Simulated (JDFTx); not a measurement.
# CuO: geometry relaxation (part 1 of 4)

System: CuO (4 atoms in the cell).
Method: Kohn-Sham DFT of a periodic cell, PBE, SG15-PBE-1.2, no spin polarisation (JDFTx 1.7.0 (patched build)).

The structure derives from an entry of the Crystallography Open Database.

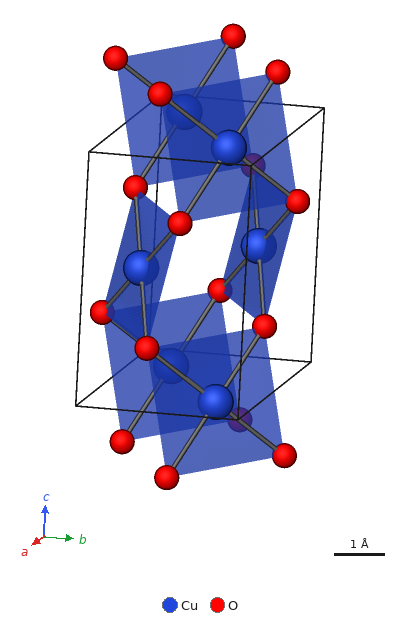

The input geometry (polyhedral view of the cell 2 times as large as that of the calculation, set on its symmetry axes, seen slightly off an axis; polyhedra are completed across the faces of the cell). An atom can appear more than once, as a periodic image.

Input:
```
include CuO.lattice
coords-type Lattice
include CuO.ionpos

ion-species pseudo/Cu.upf
ion-species pseudo/O.upf
elec-cutoff 50 400
elec-ex-corr gga-PBE
kpoint-folding 2 2 1
elec-smearing Fermi 0.0018374661
elec-n-bands 33
electronic-SCF nIterations 100 energyDiffThreshold 1e-09
electronic-minimize nIterations 30 energyDiffThreshold 1e-7
forces-output-coords Cartesian
lattice-minimize nIterations 40 energyDiffThreshold 1e-6

dump-name run.$VAR
dump End Ecomponents EigStats BandEigs Kpoints Forces Stress ElecDensity KEdensity
```

File CuO.lattice:
```
lattice \
    4.4254551250     4.4254551250    -1.6063190351 \
   -3.2338883171     3.2338883171     0.0000000000 \
    0.0000000000     0.0000000000     9.5579879301
```

File CuO.ionpos:
```
ion Cu     0.5000000000     0.0000000000     0.5000000000 1
ion Cu     0.0000000000     0.5000000000     0.0000000000 1
ion O      0.4184000000     0.5816000000     0.7500000000 1
ion O      0.5816000000     0.4184000000     0.2500000000 1
```

Run as:
```bash
jdftx -c 1 -i CuO.in -o CuO.out
```

The program's output:
```
*************** JDFTx 1.7.0 (patched build) ***************

Input parsed successfully to the following command list (including defaults):

basis kpoint-dependent
coords-type Lattice
core-overlap-check vector
coulomb-interaction Periodic
davidson-band-ratio 1.1
dump End Forces ElecDensity KEdensity BandEigs EigStats Ecomponents Stress Kpoints
dump-name run.$VAR
elec-cutoff 50 400
elec-eigen-algo Davidson
elec-ex-corr gga-PBE
elec-n-bands 33 1
elec-smearing Fermi 0.00183747
electronic-minimize  \
	dirUpdateScheme      FletcherReeves \
	linminMethod         DirUpdateRecommended \
	nIterations          30 \
	history              15 \
	knormThreshold       0 \
	maxThreshold         no \
	energyDiffThreshold  1e-07 \
	nEnergyDiff          2 \
	convergeAll          no \
	alphaTstart          1 \
	alphaTmin            1e-10 \
	updateTestStepSize   yes \
	alphaTreduceFactor   0.1 \
	alphaTincreaseFactor 3 \
	nAlphaAdjustMax      3 \
	wolfeEnergy          0.0001 \
	wolfeGradient        0.9 \
	abortOnFailedStep    no \
	fdTest               no
electronic-scf  \
	nIterations	100 \
	energyDiffThreshold	1e-09 \
	residualThreshold	1e-07 \
	mixFraction	0.5 \
	qMetric	0.8 \
	history	10 \
	nEigSteps	2 \
	eigDiffThreshold	1e-08 \
	mixedVariable	Density \
	qKerker	0.8 \
	qKappa	-1 \
	verbose	no \
	mixFractionMag	1.5
exchange-regularization WignerSeitzTruncated
fluid None
fluid-ex-corr lda-TF lda-PZ
fluid-gummel-loop 10 1.000000e-05
fluid-minimize  \
	dirUpdateScheme      PolakRibiere \
	linminMethod         DirUpdateRecommended \
	nIterations          100 \
	history              15 \
	knormThreshold       0 \
	maxThreshold         no \
	energyDiffThreshold  0 \
	nEnergyDiff          2 \
	convergeAll          no \
	alphaTstart          1 \
	alphaTmin            1e-10 \
	updateTestStepSize   yes \
	alphaTreduceFactor   0.1 \
	alphaTincreaseFactor 3 \
	nAlphaAdjustMax      3 \
	wolfeEnergy          0.0001 \
	wolfeGradient        0.9 \
	abortOnFailedStep    no \
	fdTest               no
fluid-solvent H2O 55.338 ScalarEOS \
	epsBulk 78.4 \
	pMol 0.92466 \
	epsInf 1.77 \
	Pvap 1.06736e-10 \
	sigmaBulk 4.62e-05 \
	Rvdw 2.61727 \
	Res 1.42 \
	tauNuc 343133 \
	poleEl 15 7 1
forces-output-coords Cartesian
ion Cu   0.500000000000000   0.000000000000000   0.500000000000000 1
ion Cu   0.000000000000000   0.500000000000000   0.000000000000000 1
ion O   0.418400000000000   0.581600000000000   0.750000000000000 1
ion O   0.581600000000000   0.418400000000000   0.250000000000000 1
ion-species pseudo/Cu.upf
ion-species pseudo/O.upf
ion-width 0
ionic-minimize  \
	dirUpdateScheme      L-BFGS \
	linminMethod         DirUpdateRecommended \
	nIterations          0 \
	history              15 \
	knormThreshold       0.0001 \
	maxThreshold         no \
	energyDiffThreshold  1e-06 \
	nEnergyDiff          2 \
	convergeAll          no \
	alphaTstart          1 \
	alphaTmin            1e-10 \
	updateTestStepSize   yes \
	alphaTreduceFactor   0.1 \
	alphaTincreaseFactor 3 \
	nAlphaAdjustMax      3 \
	wolfeEnergy          0.0001 \
	wolfeGradient        0.9 \
	abortOnFailedStep    no \
	fdTest               no
kpoint   0.000000000000   0.000000000000   0.000000000000  1.00000000000000
kpoint-folding 2 2 1
latt-move-scale 1 1 1
latt-scale 1 1 1
lattice  \
	   4.425455125000000    4.425455125000000   -1.606319035100000  \
	  -3.233888317100000    3.233888317100000    0.000000000000000  \
	   0.000000000000000    0.000000000000000    9.557987930099999
lattice-minimize  \
	dirUpdateScheme      L-BFGS \
	linminMethod         DirUpdateRecommended \
	nIterations          40 \
	history              15 \
	knormThreshold       0 \
	maxThreshold         no \
	energyDiffThreshold  1e-06 \
	nEnergyDiff          2 \
	convergeAll          no \
	alphaTstart          1 \
	alphaTmin            1e-10 \
	updateTestStepSize   yes \
	alphaTreduceFactor   0.1 \
	alphaTincreaseFactor 3 \
	nAlphaAdjustMax      3 \
	wolfeEnergy          0.0001 \
	wolfeGradient        0.9 \
	abortOnFailedStep    no \
	fdTest               no
lcao-params -1 1e-06 0.00183747
pcm-variant GLSSA13
perturb-minimize  \
	nIterations            0 \
	algorithm              MINRES \
	residualTol            0.0001 \
	residualDiffThreshold  0.0001 \
	CGBypass               no \
	recomputeResidual      no
spintype no-spin
subspace-rotation-factor 1 yes
symmetries automatic
symmetry-threshold 0.0001

---------- Setting up symmetries ----------

Found 4 point-group symmetries of the bravais lattice
Found 4 space-group symmetries with basis
Applied RMS atom displacement 0 bohrs to make symmetries exact.

---------- Initializing the Grid ----------
R =
[      4.42546      4.42546     -1.60632  ]
[     -3.23389      3.23389            0  ]
[            0            0      9.55799  ]
unit cell volume = 273.577
G =
[   0.709891   -0.97146   0.119305  ]
[   0.709891    0.97146   0.119305  ]
[         -0          0   0.657375  ]
Minimum fftbox size, Smin = [  52  52  88  ]
Chosen fftbox size, S = [  54  54  90  ]

---------- Initializing tighter grid for wavefunction operations ----------
R =
[      4.42546      4.42546     -1.60632  ]
[     -3.23389      3.23389            0  ]
[            0            0      9.55799  ]
unit cell volume = 273.577
G =
[   0.709891   -0.97146   0.119305  ]
[   0.709891    0.97146   0.119305  ]
[         -0          0   0.657375  ]
Minimum fftbox size, Smin = [  36  36  64  ]
Chosen fftbox size, S = [  36  36  64  ]

---------- Exchange Correlation functional ----------
Initalized PBE GGA exchange.
Initalized PBE GGA correlation.

---------- Setting up pseudopotentials ----------
Width of ionic core gaussian charges (only for fluid interactions / plotting) set to 0

Reading pseudopotential file 'pseudo/Cu.upf':
  'Cu' pseudopotential, 'PBE' functional
  Generated using ONCVPSP code by D. R. Hamann
  19 valence electrons, 0 orbitals, 6 projectors, 602 radial grid points, with lMax = 2
  Core radius for overlap checks: 1.69 bohrs.

Reading pseudopotential file 'pseudo/O.upf':
  'O' pseudopotential, 'PBE' functional
  Generated using ONCVPSP code by D. R. Hamann
  6 valence electrons, 0 orbitals, 4 projectors, 602 radial grid points, with lMax = 1
  Core radius for overlap checks: 1.29 bohrs.

Initialized 2 species with 4 total atoms.

Folded 1 k-points by 2x2x1 to 4 k-points.

---------- Setting up k-points, bands, fillings ----------
Reduced to 3 k-points under symmetry.
Computing the number of bands and number of electrons
Calculating initial fillings.
nElectrons:  50.000000   nBands: 33   nStates: 3

----- Setting up reduced wavefunction bases (one per k-point) -----
average nbasis = 4631.750 , ideal nbasis = 4619.856

---------- Setting up ewald sum ----------
Optimum gaussian width for ewald sums = 2.056963 bohr.
Real space sum over 1089 unit cells with max indices [  5  5  4  ]
Reciprocal space sum over 3211 terms with max indices [  6  6  9  ]

---------- Allocating electronic variables ----------
Initializing wave functions:  (No orbitals for LCAO)  bandwidth-limited random numbers

--------- Lattice Minimization ---------

Setting the auxilliary hamiltonian equal to the subspace hamiltonian.

-------- Electronic minimization -----------
Will mix electronic density at each iteration.
	FillingsUpdate:  mu: +2.021550085  nElectrons: 50.000000
	FillingsUpdate:  mu: -0.097124483  nElectrons: 50.000000
SCF: Cycle:  0   F: -361.386993859233371   dF: -1.454e+02   |Residual|: 6.928e+00   |deigs|: 4.547e+00
	FillingsUpdate:  mu: -0.279846486  nElectrons: 50.000000
SCF: Cycle:  1   F: -368.665820695485138   dF: -7.279e+00   |Residual|: 7.811e+00   |deigs|: 9.570e-01
	FillingsUpdate:  mu: -0.371865679  nElectrons: 50.000000
SCF: Cycle:  2   F: -352.654760516386375   dF: +1.601e+01   |Residual|: 9.620e+00   |deigs|: 3.426e-01
	FillingsUpdate:  mu: +0.210924079  nElectrons: 50.000000
SCF: Cycle:  3   F: -389.159048021253284   dF: -3.650e+01   |Residual|: 5.091e+00   |deigs|: 3.304e+00
	FillingsUpdate:  mu: +0.245588869  nElectrons: 50.000000
SCF: Cycle:  4   F: -388.756412215772457   dF: +4.026e-01   |Residual|: 5.422e+00   |deigs|: 4.906e-01
	FillingsUpdate:  mu: +0.464848803  nElectrons: 50.000000
SCF: Cycle:  5   F: -387.547571986096557   dF: +1.209e+00   |Residual|: 5.500e+00   |deigs|: 1.088e-01
	FillingsUpdate:  mu: +0.345586963  nElectrons: 50.000000
SCF: Cycle:  6   F: -390.052832916849468   dF: -2.505e+00   |Residual|: 5.140e+00   |deigs|: 2.048e-01
	FillingsUpdate:  mu: +0.364873847  nElectrons: 50.000000
SCF: Cycle:  7   F: -390.465928923019760   dF: -4.131e-01   |Residual|: 5.048e+00   |deigs|: 4.559e-02
	FillingsUpdate:  mu: +0.378082576  nElectrons: 50.000000
SCF: Cycle:  8   F: -390.641521066662222   dF: -1.756e-01   |Residual|: 4.990e+00   |deigs|: 1.978e-02
	FillingsUpdate:  mu: +0.394778495  nElectrons: 50.000000
SCF: Cycle:  9   F: -390.516452120808879   dF: +1.251e-01   |Residual|: 4.970e+00   |deigs|: 1.774e-02
	FillingsUpdate:  mu: +0.395399193  nElectrons: 50.000000
SCF: Cycle: 10   F: -390.526710041278818   dF: -1.026e-02   |Residual|: 4.956e+00   |deigs|: 1.051e-03
	FillingsUpdate:  mu: +0.394531900  nElectrons: 50.000000
SCF: Cycle: 11   F: -390.638037671077370   dF: -1.113e-01   |Residual|: 4.910e+00   |deigs|: 8.304e-03
	FillingsUpdate:  mu: +0.616328520  nElectrons: 50.000000
SCF: Cycle: 12   F: -396.335200631830219   dF: -5.697e+00   |Residual|: 9.150e-01   |deigs|: 6.365e-01
	FillingsUpdate:  mu: +0.651535592  nElectrons: 50.000000
SCF: Cycle: 13   F: -395.534205924275113   dF: +8.010e-01   |Residual|: 1.231e+00   |deigs|: 3.923e-02
	FillingsUpdate:  mu: +0.700229023  nElectrons: 50.000000
SCF: Cycle: 14   F: -394.403350711975747   dF: +1.131e+00   |Residual|: 1.567e+00   |deigs|: 4.644e-02
	FillingsUpdate:  mu: +0.698108564  nElectrons: 50.000000
SCF: Cycle: 15   F: -394.228816040076026   dF: +1.745e-01   |Residual|: 1.622e+00   |deigs|: 3.346e-03
	FillingsUpdate:  mu: +0.705514844  nElectrons: 50.000000
SCF: Cycle: 16   F: -393.677933525513026   dF: +5.509e-01   |Residual|: 1.770e+00   |deigs|: 1.001e-02
	FillingsUpdate:  mu: +0.725490511  nElectrons: 50.000000
SCF: Cycle: 17   F: -392.350654119642115   dF: +1.327e+00   |Residual|: 2.041e+00   |deigs|: 2.821e-02
	FillingsUpdate:  mu: +0.713891382  nElectrons: 50.000000
SCF: Cycle: 18   F: -393.025454690982883   dF: -6.748e-01   |Residual|: 1.941e+00   |deigs|: 1.650e-02
	FillingsUpdate:  mu: +0.692867069  nElectrons: 50.000000
SCF: Cycle: 19   F: -394.251886530859508   dF: -1.226e+00   |Residual|: 1.638e+00   |deigs|: 2.421e-02
	FillingsUpdate:  mu: +0.650998957  nElectrons: 50.000000
SCF: Cycle: 20   F: -395.483164651541870   dF: -1.231e+00   |Residual|: 1.159e+00   |deigs|: 4.147e-02
	FillingsUpdate:  mu: +0.540747183  nElectrons: 50.000000
SCF: Cycle: 21   F: -396.940384424452873   dF: -1.457e+00   |Residual|: 3.235e-01   |deigs|: 1.081e-01
	FillingsUpdate:  mu: +0.519190126  nElectrons: 50.000000
SCF: Cycle: 22   F: -397.012481276862104   dF: -7.210e-02   |Residual|: 2.032e-01   |deigs|: 2.190e-02
	FillingsUpdate:  mu: +0.502596071  nElectrons: 50.000000
SCF: Cycle: 23   F: -397.034027053344516   dF: -2.155e-02   |Residual|: 1.297e-01   |deigs|: 1.525e-02
	FillingsUpdate:  mu: +0.489590644  nElectrons: 50.000000
SCF: Cycle: 24   F: -397.048780375250260   dF: -1.475e-02   |Residual|: 5.544e-02   |deigs|: 1.474e-02
	FillingsUpdate:  mu: +0.480640751  nElectrons: 50.000000
SCF: Cycle: 25   F: -397.050561155853529   dF: -1.781e-03   |Residual|: 1.616e-02   |deigs|: 8.866e-03
	FillingsUpdate:  mu: +0.480825145  nElectrons: 50.000000
SCF: Cycle: 26   F: -397.050614507272201   dF: -5.335e-05   |Residual|: 8.622e-03   |deigs|: 3.121e-04
	FillingsUpdate:  mu: +0.480572155  nElectrons: 50.000000
SCF: Cycle: 27   F: -397.050637200264305   dF: -2.269e-05   |Residual|: 2.755e-03   |deigs|: 5.317e-04
	FillingsUpdate:  mu: +0.480520142  nElectrons: 50.000000
SCF: Cycle: 28   F: -397.050641014844359   dF: -3.815e-06   |Residual|: 1.367e-03   |deigs|: 1.621e-04
	FillingsUpdate:  mu: +0.480530233  nElectrons: 50.000000
SCF: Cycle: 29   F: -397.050641828115999   dF: -8.133e-07   |Residual|: 5.676e-04   |deigs|: 6.020e-05
	FillingsUpdate:  mu: +0.480580983  nElectrons: 50.000000
SCF: Cycle: 30   F: -397.050642142357617   dF: -3.142e-07   |Residual|: 4.138e-04   |deigs|: 5.926e-05
	FillingsUpdate:  mu: +0.480601534  nElectrons: 50.000000
SCF: Cycle: 31   F: -397.050642256282913   dF: -1.139e-07   |Residual|: 1.759e-04   |deigs|: 4.211e-05
	FillingsUpdate:  mu: +0.480615990  nElectrons: 50.000000
SCF: Cycle: 32   F: -397.050642283632328   dF: -2.735e-08   |Residual|: 5.322e-05   |deigs|: 2.098e-05
	FillingsUpdate:  mu: +0.480620046  nElectrons: 50.000000
SCF: Cycle: 33   F: -397.050642292379734   dF: -8.747e-09   |Residual|: 2.033e-05   |deigs|: 6.383e-06
	FillingsUpdate:  mu: +0.480622259  nElectrons: 50.000000
SCF: Cycle: 34   F: -397.050642294253180   dF: -1.873e-09   |Residual|: 5.783e-06   |deigs|: 2.852e-06
	FillingsUpdate:  mu: +0.480621447  nElectrons: 50.000000
SCF: Cycle: 35   F: -397.050642295288299   dF: -1.035e-09   |Residual|: 7.930e-06   |deigs|: 1.924e-06
	FillingsUpdate:  mu: +0.480621622  nElectrons: 50.000000
SCF: Cycle: 36   F: -397.050642295476280   dF: -1.880e-10   |Residual|: 6.104e-06   |deigs|: 1.472e-06
	FillingsUpdate:  mu: +0.480622080  nElectrons: 50.000000
SCF: Cycle: 37   F: -397.050642295580360   dF: -1.041e-10   |Residual|: 2.074e-06   |deigs|: 1.141e-06
SCF: Converged (|Delta E|<1.000000e-09 for 2 iters).

Setting wave functions to eigenvectors of Hamiltonian
# Lattice vectors:
R =
[      4.42546      4.42546     -1.60632  ]
[     -3.23389      3.23389            0  ]
[            0            0      9.55799  ]
unit cell volume = 273.577

# Strain tensor in Cartesian coordinates:
[            0            0            0  ]
[            0            0            0  ]
[            0            0            0  ]

# Stress tensor in Cartesian coordinates [Eh/a0^3]:
[ -0.000367747            0 -0.000168249  ]
[            0 -0.000475674            0  ]
[ -0.000168249            0 -0.000190232  ]

# Ionic positions in lattice coordinates:
ion Cu   0.500000000000000   0.000000000000000   0.500000000000000 1
ion Cu   0.000000000000000   0.500000000000000   0.000000000000000 1
ion O   0.418400000000000   0.581600000000000   0.750000000000000 1
ion O   0.581600000000000   0.418400000000000   0.250000000000000 1

# Forces in Cartesian coordinates:
force Cu   0.000000000000000  -0.000000000000000   0.000000000000000 1
force Cu  -0.000000000000000  -0.000000000000000  -0.000000000000000 1
force O  -0.000000000000000   0.010426002158891  -0.000000000000000 1
force O   0.000000000000000  -0.010426002158891   0.000000000000000 1

# Energy components:
   Eewald =     -248.5844664995431970
       EH =      131.0074437180520022
     Eloc =     -301.9068766184246329
      Enl =     -125.6967494521888398
      Exc =      -41.8986244268374222
       KE =      190.0305932387852863
-------------------------------------
     Etot =     -397.0486800401567962
       TS =        0.0019622554235861
-------------------------------------
        F =     -397.0506422955803600

LatticeMinimize: Iter:   0  F: -397.050642295580360  |grad|_K:  3.200e-02
```

Time and hardware: the PBE cell relaxation behind this (4 atoms in its input) took 1.9 min on one thread of AMD EPYC 9R45 (Zen 5). The host was shared, so the time is rough.
